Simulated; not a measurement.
## Geometry relaxation of Cd15AuTe16 (part 4 of 4)

Continued. System: Cd15AuTe16 (defect cell, 32 atoms in the cell). Method: DFT r2SCAN, scalar-relativistic, plane waves, PAW, spin-polarised; cutoff 500 eV, 2×2×2 k-mesh, Gaussian smearing of 0.01 eV, collinear spins. The structure derives from a Materials Project entry. It belongs to a series of runs on one base structure; here: Au on a Cd site (a), charge +0, atoms relaxed at the host's cell.

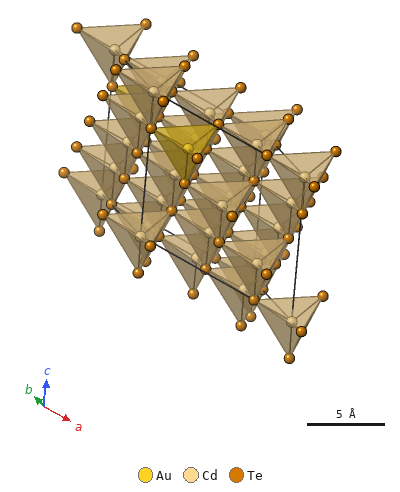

*The geometry at step 4 of the log (polyhedral view of the cell of the calculation, seen slightly off an axis; polyhedra are completed across the faces of the cell).*

### Input
```yaml
crystal:
  lattice:
    - [-6.5576974968, -6.5576974968, 6.5576974968]
    - [6.5576974968, -6.5576974968, -6.5576974968]
    - [6.5576974968, 6.5576974968, 6.5576974968]
  atoms:
    - { symbol: Au, position: [0.2617001059, 0.0105728798, 0.7611547345], spin: 0.2 }
    - { symbol: Cd, position: [0.0, 0.0, 0.0] }
    - { symbol: Cd, position: [0.5, 0.75, 0.75] }
    - { symbol: Cd, position: [0.25, 0.75, 0.0] }
    - { symbol: Cd, position: [0.0, 0.75, 0.25] }
    - { symbol: Cd, position: [0.75, 0.0, 0.25] }
    - { symbol: Cd, position: [0.5, 0.0, 0.5] }
    - { symbol: Cd, position: [0.0, 0.25, 0.75] }
    - { symbol: Cd, position: [0.75, 0.5, 0.75] }
    - { symbol: Cd, position: [0.5, 0.5, 0.0] }
    - { symbol: Cd, position: [0.25, 0.5, 0.25] }
    - { symbol: Cd, position: [0.0, 0.5, 0.5] }
    - { symbol: Cd, position: [0.75, 0.75, 0.5] }
    - { symbol: Cd, position: [0.75, 0.25, 0.0] }
    - { symbol: Cd, position: [0.5, 0.25, 0.25] }
    - { symbol: Cd, position: [0.25, 0.25, 0.5] }
    - { symbol: Te, position: [0.246858253, 0.7505734699, 0.7463316936], spin: 0.2 }
    - { symbol: Te, position: [0.0, 0.75, 0.0] }
    - { symbol: Te, position: [0.5, 0.5, 0.75] }
    - { symbol: Te, position: [0.25, 0.5, 0.0] }
    - { symbol: Te, position: [0.0, 0.5, 0.25] }
    - { symbol: Te, position: [0.75, 0.75, 0.25] }
    - { symbol: Te, position: [0.5, 0.75, 0.5] }
    - { symbol: Te, position: [-0.0104664671, -0.0112259454, 0.7351985077], spin: 0.2 }
    - { symbol: Te, position: [0.75, 0.25, 0.75] }
    - { symbol: Te, position: [0.5048962913, 0.2658728379, 0.0152993168], spin: 0.2 }
    - { symbol: Te, position: [0.25, 0.25, 0.25] }
    - { symbol: Te, position: [0.0, 0.25, 0.5] }
    - { symbol: Te, position: [0.75, 0.5, 0.5] }
    - { symbol: Te, position: [0.75, 0.0, 0.0] }
    - { symbol: Te, position: [0.5, 0.0, 0.25] }
    - { symbol: Te, position: [0.2542264776, 0.0052811755, 0.5032729109], spin: 0.2 }
  host:
    lattice:
      - [0.0, 3.2788487484, 3.2788487484]
      - [3.2788487484, 0.0, 3.2788487484]
      - [3.2788487484, 3.2788487484, 0.0]
    atoms:
      - { symbol: Cd, position: [0.0, 0.0, 0.0] }
      - { symbol: Te, position: [0.75, 0.75, 0.75] }
basis:
  ecutwfc: 500
  xc_grid: 3
kpoints:
  mp_grid: { grid: [2, 2, 2], shift: [0.5, 0.5, 0.5] }
hamiltonian:
  xc: r2scan
scf:
  occupations: { method: gaussian, width: 0.01 }
output:
  forces: true
  stress: false
  eigenvalues: true
  populations: true
  charged_corrections:
    defect_position: [0.25, 0.0, 0.75]
    epsilon: [[10.7202, 0.0, 0.0], [0.0, 10.7202, 0.0], [0.0, 0.0, 10.7202]]
  write_density: true
  write_potential: true
  elf: true
  volumetric_format: npy
magnetization:
  spin_polarized: true
relax:
  adjacent_minimum: "off"
  f_tol: 0.025
  max_steps: 45
```

Launched with:
```bash
dft run input.yaml --threads 8 --pin off --max-ram 20480MiB --backend cpu --events-out ev --progress --plain --runs-dir out
```

### Key numbers

- outcome: converged
- electrons treated: 575
- free energy: −249119.6416 eV
- Fermi energy: 6.735 eV
- gap on the k-point mesh: none (metallic)
- net moment of the cell: 1.00 μB
- integrated absolute moment: 1.05 μB
- final volume: 1128.01 Å³
- largest force (length of the vector) at the end: 0.017 eV/Å
- hardware: 8 threads of Intel Xeon @ 2.50GHz (Skylake/Cascade Lake), 64 GiB of memory available, shared host
- wall time: 12 min (CPU time 1.5 h)
- peak memory: 17 GiB

The electronic state found may not be the lowest one. Spin–orbit coupling is left out, which matters for Au.
